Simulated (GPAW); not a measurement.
# Mo2C (P-3m1) in GPAW: single point with LDA

Aim: the single point of Mo2C with LDA.

Everything below comes from runs of GPAW 26.7.0. Logs are shortened: lines on timing, memory, paths and dates and some standing lists are left out, and cuts for length are marked. The log counts tension as positive stress, the text compression.

### Step 1. The crystal as given

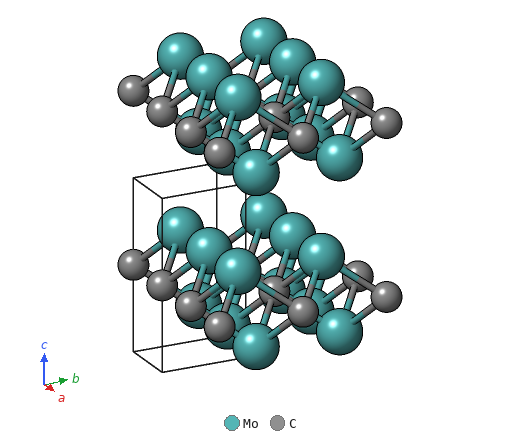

The structure, seen slightly off an axis (molybdenum teal, carbon grey).

The cell comes from a database or a generator and needn't be the stable form of this composition.

### Step 2. Single point, LDA

run.py reads:

```python
from ase import Atoms
from ase.dft.bandgap import bandgap
from ase.io import write
from ase.units import GPa
from gpaw import GPAW, PW

atoms = Atoms(['Mo', 'Mo', 'C'],
              cell=[[3.0560497016, 0.0, 0.0],
                    [-1.5280248508, 2.6466166768, 0.0],
                    [0.0, 0.0, 4.63895685]],
              scaled_positions=[[0.6666666667, 0.3333333333, 0.75023157],
                                [0.3333333333, 0.6666666667, 0.24976843],
                                [0.0, 0.0, 0.5]],
              pbc=True)

calc = GPAW(mode=PW(600),
            xc='LDA',
            kpts={'size': (8, 8, 5), 'gamma': True},
            occupations={'name': 'fermi-dirac', 'width': 0.05},
            nbands=30,
            maxiter=120,
            txt='gpaw.txt')
atoms.calc = calc
energy = atoms.get_potential_energy()
forces = atoms.get_forces()
stress = atoms.get_stress()
calc.write('gs.gpw')
write('result.traj', atoms)
print(f'Energy: {energy:.6f} eV')
print('Forces (eV/A):')
print(forces.round(4))
print('Stress (GPa):', (stress / GPa).round(3))
print('Fermi level:', round(calc.get_fermi_level(), 4), 'eV')
print(f'Gap: {bandgap(calc)[0]:.4f} eV, direct: {bandgap(calc, direct=True)[0]:.4f} eV')
```

Potentials or basis: the program's PAW data sets (release 1.2.1) made for this functional, pw.

On the command line:

```bash
OMP_NUM_THREADS=1 python run.py
```

gpaw.txt:

```text
__  _  _
 | _ |_)|_||  |
 |__||  | ||/\| - 26.7.0

Input parameters:
  mode=PW(ecut=600.0),
  kpts=MonkhorstPack(size=(8, 8, 5), gamma=True),
  maxiter=120,
  nbands=30,
  occupations=Occupations(name='fermi-dirac', width=0.05),
  xc=XC(name='LDA')

Diagonalizing LCAO Hamiltonian
Converting LCAO to pw mode

            Mo

       C Mo

Atoms  # Å, Bohr magnetons
|   | symbol |         x |        y |        z |    initial magnetic moments |
|---|--------|-----------|----------|----------|-----------------------------|
| 0 |     Mo |  1.528025 | 0.882206 | 3.480292 | ( 0.0000,  0.0000,  0.0000) |
| 1 |     Mo | -0.000000 | 1.764411 | 1.158665 | ( 0.0000,  0.0000,  0.0000) |
| 2 |      C |  0.000000 | 0.000000 | 2.319478 | ( 0.0000,  0.0000,  0.0000) |

Unit cell  # Å
| periodic |         x |        y |        z |  lengths |     angles |
|----------|-----------|----------|----------|----------|------------|
|      yes |  3.056050 | 0.000000 | 0.000000 | 3.056050 |  90.000000 |
|      yes | -1.528025 | 2.646617 | 0.000000 | 3.056050 |  90.000000 |
|      yes |  0.000000 | 0.000000 | 4.638957 | 4.638957 | 120.000000 |

Number of symmetries: 12
Symmetry operations  # r_c * U_cc + t_c -> r_c
|    | kind |            matrix            |
|----|------|------------------------------|
|  0 |  σ   |  1, 1, 0,  0,-1, 0,  0, 0, 1 |
|  1 |  S6  |  1, 1, 0, -1, 0, 0,  0, 0,-1 |
|  2 |  E   |  1, 0, 0,  0, 1, 0,  0, 0, 1 |
|  3 |  C2  |  1, 0, 0, -1,-1, 0,  0, 0,-1 |
|  4 |  C2  |  0, 1, 0,  1, 0, 0,  0, 0,-1 |
|  5 |  C3  |  0, 1, 0, -1,-1, 0,  0, 0, 1 |
|  6 |  S6  |  0,-1, 0,  1, 1, 0,  0, 0,-1 |
|  7 |  σ   |  0,-1, 0, -1, 0, 0,  0, 0, 1 |
|  8 |  σ   | -1, 0, 0,  1, 1, 0,  0, 0, 1 |
|  9 |  i   | -1, 0, 0,  0,-1, 0,  0, 0,-1 |
| 10 |  C3  | -1,-1, 0,  1, 0, 0,  0, 0, 1 |
| 11 |  C2  | -1,-1, 0,  0, 1, 0,  0, 0,-1 |

BZ-sampling:
  Number of BZ points: 320
  Number of IBZ points: 40

  Monkhorst-Pack size: [8, 8, 5]
  Monkhorst-Pack shift: [0.0625, 0.0625, 0.0]

K-points  # in reciprocal-cell coordinates
|     |                                coordinates |     weight |
|-----|--------------------------------------------|------------|
|   0 | (  0.00000000,   0.00000000,   0.00000000) | 0.00312500 |
|   1 | (  0.00000000,   0.00000000,   0.20000000) | 0.00625000 |
|   2 | (  0.00000000,   0.00000000,   0.40000000) | 0.00625000 |
|   3 | (  0.12500000,   0.00000000,  -0.40000000) | 0.01875000 |
|   4 | (  0.12500000,   0.00000000,  -0.20000000) | 0.01875000 |
|   5 | (  0.12500000,   0.00000000,   0.00000000) | 0.01875000 |
|   6 | (  0.12500000,   0.00000000,   0.20000000) | 0.01875000 |
|   7 | (  0.12500000,   0.00000000,   0.40000000) | 0.01875000 |
|   8 | (  0.25000000,  -0.12500000,   0.00000000) | 0.01875000 |
|   9 | (  0.25000000,  -0.12500000,   0.20000000) | 0.03750000 |
| ... |                                            |            |
|  39 | (  0.50000000,   0.50000000,   0.40000000) | 0.01875000 |

Plane wave coefficients: 1266
Cutoff: 600.0 eV

Spin-components: 1 (collinear spins)
Bands:           30
Projectors:      17
Spin-degeneracy: 2
Datatype:        complex128

Parallelization:
  kpt:    1
  domain: 1
  band:   1

Density:
  Valence electrons: 32.0
  Components: 1
  Grid points: [18 18 27]
  Charge: 0.0  # |e|

Potential:
  Grid points: [18 18 27]

species:
  Mo:
    name:    Molybdenum
    Z:       42.0
    valence: 14
    core:    28
    charge:  0.0  # [|e|]
    compensation charges:
      type: gauss
      rc: 0.38  # [Å]
      lmax: 2
    cutoffs:
      filter: 2.16  # [Å]
      core: 1.42  # [Å]
    projectors
    | kind |    occ | energy [eV] | rcut [Å] |
    |------|--------|-------------|----------|
    |   4s |  2.000 |     -64.384 |    1.238 |
    |   5s |  1.000 |      -4.319 |    1.238 |
    |   4p |  6.000 |     -38.595 |    1.296 |
    |   5p |  0.000 |      -1.161 |    1.296 |
    |   4d |  5.000 |      -3.933 |    1.296 |
    |    d |        |      23.278 |    1.296 |

    Using partial waves for Mo as LCAO basis

  C:
    name:    Carbon
    Z:       6.0
    valence: 4
    core:    2
    charge:  0.0  # [|e|]
    compensation charges:
      type: gauss
      rc: 0.20  # [Å]
      lmax: 2
    cutoffs:
      filter: 1.14  # [Å]
      core: 1.14  # [Å]
    projectors
    | kind |    occ | energy [eV] | rcut [Å] |
    |------|--------|-------------|----------|
    |   2s |  2.000 |     -13.639 |    0.635 |
    |   2p |  2.000 |      -5.414 |    0.635 |
    |    s |        |      13.573 |    0.635 |
    |    p |        |      21.797 |    0.635 |
    |    d |        |       0.000 |    0.635 |

    Using partial waves for C as LCAO basis

Reference energy: -221058.428613  # eV

eigensolver:
  PPCG
  Converge bands: occupied
  niter=2

density mixing:
  MSR1-Mixer
  Pratt-step length: 0.05
  Maximum mixing coefficient: 0.75
  Old densities: 10
  SVD Regularization: 0.005
  Good broyden scale: 1.0
  Trust region scale: 1.0
  Backstep threshold: 4.0
  History deletion threshold: 6.0
  Fourier metric: weight=20.0, sigma=0.015

occupation numbers:
  Fermi-Dirac:
    width: 0.0500  # eV

poisson solver:
  ecut: 4800.0  # eV

xc functional:
  name: None

convergence criteria:
- Maximum [total energy] change in last 3 cyles: 0.0005 eV / valence electron
- Maximum integral of absolute [dens]ity change: 0.0001 electrons / valence electron
- Maximum integral of absolute [eigenst]ate change: 4e-08 eV^2 / valence electron
maximum number of iterations: 120

SCF iterations
|iter     | |      energy | eigst |  dens |
|---------|-|-------------|-------|-------|
|iter:   1| |  -40.278657 | +0.43 |       |
|iter:   2| |  -38.876791 | -1.37 | -0.87 |
|iter:   3| |  -35.579153 | -0.97 | -0.93 |
|iter:   4| |  -35.560101 | -2.68 | -1.76 |
|iter:   5| |  -35.557077 | -3.42 | -2.05 |
|iter:   6| |  -35.555576c| -4.12 | -2.38 |
|iter:   7| |  -35.555606c| -5.79 | -3.21 |
|iter:   8| |  -35.555608c| -7.45c| -3.95 |
|iter:   9| |  -35.555609c| -8.52c| -4.51c|

Converged in 9 steps
Energy contributions relative to reference atoms: (reference = -221058.428613)

Energy contributions:
  Kinetic:         -18.668065
  Coulomb:           7.138837
  Zero:             -0.508150
  External:          0.000000
  Xc:              -23.510735
  Entropy:          -0.014992
  Spinorbit:         0.000000
  ----------------------------
  Free energy:     -35.563104
  Extrapolated:    -35.555609

dipole moment: (-3.033290, -5.253812, 0.000002)  # |e|*Ang

Fermi level: 13.051
Eigenvalues  # (at kpt = [0.000, 0.000, 0.000])
| band index |      eig [eV] | occ [0-2] |
|------------|---------------|-----------|
|          0 |       -48.397 |     2.000 |
|        ... |               |           |
|         10 |         8.088 |     2.000 |
|         11 |         8.088 |     2.000 |
|         12 |        10.671 |     2.000 |
|         13 |        11.786 |     2.000 |
|         14 |        11.817 |     2.000 |
|         15 |        11.817 |     2.000 |
[... 8 lines left out ...]
|         24 |        24.412 |     0.000 |
|         25 |        27.251 |     0.000 |
|        ... |               |           |
|         29 |        33.408 |     0.000 |

No gap
No difference between direct/indirect transitions

Forces  # eV/Ang
|        x |       y |        z |
|----------|---------|----------|
|  0.00000 | 0.00000 | -0.37767 |  # Mo   0
| -0.00000 | 0.00000 |  0.37767 |  # Mo   1
| -0.00000 | 0.00000 |  0.00000 |  # C    2

Stress tensor  # eV/Ang^3
|        x |        y |        z |
|----------|----------|----------|
| 0.071815 | 0.000000 | 0.000000 |
| 0.000000 | 0.071815 | 0.000000 |
| 0.000000 | 0.000000 | 0.080039 |

# Writing to gs.gpw (mode='')
```

Run time: 33 s. Hardware: 1 thread of Arm Neoverse V1, shared host; peak memory 0.17 GiB.

Results:

| Quantity | Value |
| --- | --- |
| Free energy | -35.5631 eV |
| Pressure | -11.9 GPa |
| Largest force | 0.378 eV/Å |
| Band gap on the k mesh | none (metal or under the smearing width) |

Forces in eV/Å, atoms in the order of the input:
```
Mo   0.000  0.000 -0.378
Mo   0.000  0.000  0.378
C    0.000  0.000  0.000
```

Caveat: the cutoff is short for stress and forces, so pressures can be off by a GPa or more.
